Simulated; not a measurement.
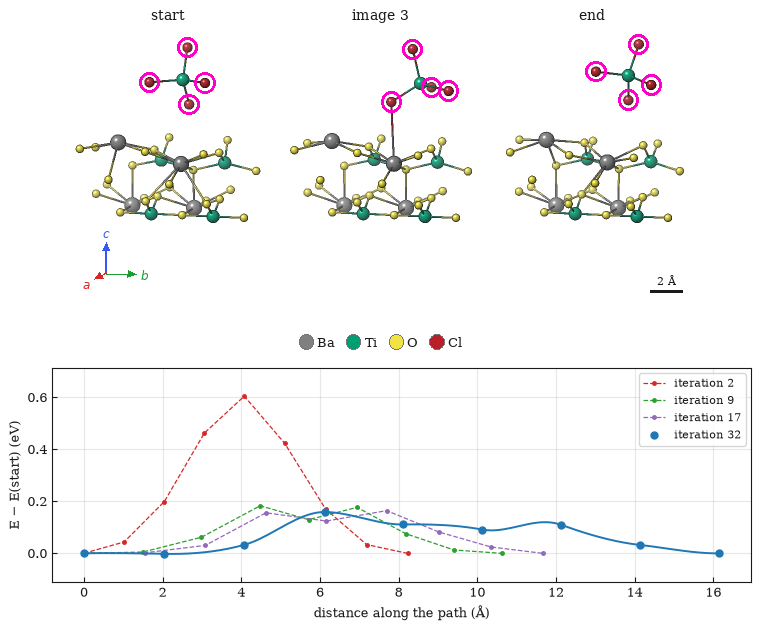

A search for the minimum-energy path of TiCl4 on BaTiO3(110) (25 atoms in the cell) by the nudged elastic band. Images are numbered from 0 (start) to 8 (end). The plot follows the band through its iterations. Style: ball-and-stick. Shown: the simulation cell, with the vacuum cut short (origin moved), slightly off an axis. The atoms that move most are ringed. Bonds to atoms that aren't drawn are left out.

Level of theory: DFT PBE, scalar-relativistic, plane waves, PAW. Set-up: plane-wave cutoff 420 eV; k-point mesh 2 × 2 × 1; Gaussian smearing 0.05 eV; 6 atoms held fixed; 7 movable images; climbing image; force threshold 0.05 eV/Å; iteration limit 63; starting path by image-dependent pair potential.

**How did the profile develop, and is the result final?**

The run is converged, with reservations. The band converged in 32 iterations. The climbing image converged on the top of the path. A check of its curvatures didn't confirm a first-order saddle. The first iteration put the highest image at 1.493 eV. The barrier is about 0.159 eV in both directions, with image 3 at the top; the ends have nearly the same energy. The profile has 2 maxima (images 3, 6) with a dip at image 5 (+0.091 eV), so the process runs in steps.

Limits of the set-up: the periodic images lie only 5.7 Å apart, so the values are limited by the cell's size.

PAW datasets: the set soft_1.

The PBE path search behind this (25 atoms in its input) needed 34 min (wall time) on 4 threads of Intel Xeon Platinum 8259CL (Skylake/Cascade Lake), with a peak memory of 3.8 GiB. Launch command: `dft run input.yaml --threads 4 --pin off --max-ram 10240MiB --backend cpu --events-out ev --progress --plain --runs-dir out`. The host was shared, so the time is rough. The program was a development build.
